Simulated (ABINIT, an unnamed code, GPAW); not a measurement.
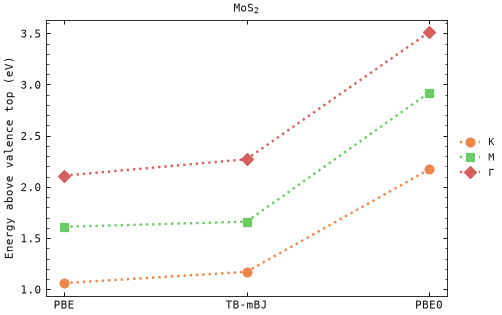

Lowest conduction level at each named k point, counted from the valence-band top at Γ, by several methods on one cell of MoS2, space group P6_3/mmc (No. 194), 6 atoms in the cell; a = 3.169 Å, c = 12.324 Å (hexagonal axes). All runs are without spin-orbit coupling and carry no moments. The smallest gap lies off these points.

```csv
method,program,K (eV),M (eV),Γ (eV)
PBE,ABINIT,1.06,1.61,2.11
TB-mBJ,GPAW,1.17,1.66,2.27
PBE0,unnamed code,2.17,2.92,3.51
```

### What does HSE06 give? It was run as: HSE06, unnamed-code PAW, 6×6×2 k mesh, 420 eV cutoff, Fermi-Dirac smearing of 0.05 eV (unnamed code).

HSE06 screens off the long-range part of PBE0's exact exchange, so it lies between PBE and PBE0, here 0.66 eV under PBE0 at K. HSE06 gives 1.51 eV at K, 2.24 eV at M and 2.82 eV at Γ, which is +0.45 eV from PBE at K.

### How do the methods rank at K?

From low to high: PBE 1.06, TB-mBJ 1.17, HSE06 1.51, PBE0 2.17 eV.

### Do the methods agree on which of these conduction levels is lowest?

Yes: all put it at K.

Settings. PBE: JTH PAW PBE v2.0, 6×6×2 k mesh, 544 eV cutoff, Fermi-Dirac smearing of 0.05 eV (ABINIT). TB-mBJ: GPAW PAW data sets for LDA (gpaw-data 1.2.1), 6×6×2 k mesh, 600 eV cutoff, Fermi-Dirac smearing of 0.05 eV (GPAW). PBE0: unnamed-code PAW, 6×6×2 k mesh, 420 eV cutoff, Fermi-Dirac smearing of 0.05 eV (unnamed code).

These are four of the 8 methods that were run on this cell. The runs come from different programs, which adds differences of its own. Spin-orbit coupling is left out, which matters for Mo. TB-mBJ, HSE06 and PBE0: the PAW data sets were made with another functional. HSE06 and PBE0: the k mesh is thin for exact exchange. LDA, GGA and most meta-GGA functionals understate gaps. TB-mBJ: this is a model potential built to give gaps, with no total energy. Over all k points computed the smallest gap is 0.89 eV in PBE, 1.12 eV in TB-mBJ, 1.44 eV in HSE06 and 2.11 eV in PBE0.

Wall-clock times with 6 atoms in the input: HSE06 band structure in the unnamed code, 74 s on one NVIDIA H100 GPU, with 2 threads; PBE0 band structure in the unnamed code, 74 s on one NVIDIA H100 GPU, with 2 threads. The hosts were shared, and the unnamed code was a development build.
